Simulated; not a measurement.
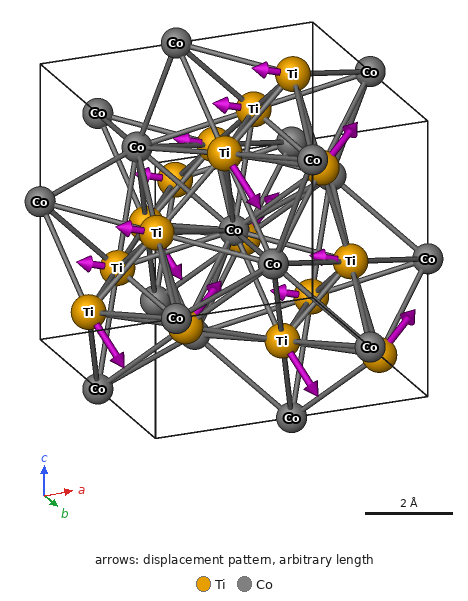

The lowest optical mode of solid Ti₂Co, space group Fd-3m (No. 227), at the zone centre. Displacements are drawn as purple arrows; their common scale and sign are arbitrary. The picture is a ball-and-stick view of the conventional cell (4 times the calculation's cell), seen from a free direction. Lengths and directions refer to the drawn axes.

All numbers below come from an electronic-structure code, DFT LDA, scalar-relativistic, plane waves, PAW.

Input file:
```yaml
crystal:
  lattice:
    - [0.0, 3.434254547, 3.434254547]
    - [3.434254547, 0.0, 3.434254547]
    - [3.434254547, 3.434254547, 0.0]
  atoms:
    - { symbol: Ti, position: [0.125, 0.125, 0.125] }
    - { symbol: Ti, position: [0.625, 0.125, 0.125] }
    - { symbol: Ti, position: [0.125, 0.125, 0.625] }
    - { symbol: Ti, position: [0.125, 0.625, 0.125] }
    - { symbol: Co, position: [0.5, 0.5, 0.5], spin: 0.58 }
    - { symbol: Co, position: [0.75, 0.75, 0.75], spin: 0.58 }
basis:
  ecutwfc: 420
kpoints:
  mp_grid: { grid: [10, 10, 10] }
hamiltonian:
  xc: lda
scf:
  occupations: { method: gaussian, width: 0.2 }
output:
  eigenvalues: true
  populations: true
magnetization:
  spin_polarized: true
phonons:
  method: dfpt
  eigenvectors: true
```

Run as
```bash
dft run input.yaml --threads 2 --pin off --max-ram 6144MiB --backend cpu --events-out ev --progress --plain --runs-dir out
```

The frequencies depend somewhat on the k-mesh and the smearing.

Question: Is the structure stable against all modes at this point?

Answer: No. This is the T₂u mode (triply degenerate; one member of the set is drawn) at 151i cm⁻¹, the lowest optical level, silent by symmetry (neither infrared- nor Raman-active). The Co atoms stay at rest; atoms of one kind move against one another, with no net shift of their sublattice. The frequency is imaginary, so the structure is unstable against this distortion. Freezing in the drawn pattern lowers the space group from Fd-3m to Ima2 (No. 46). In all, 2 levels are unstable: T₂u 151i cm⁻¹, E_u 120i cm⁻¹.

A run of the LDA phonon calculation behind this needed 25 min (wall time) on 2 threads of AMD EPYC 7R43 (Zen 3), with a peak memory of 4.1 GiB. The host was shared, and the program was a development build.
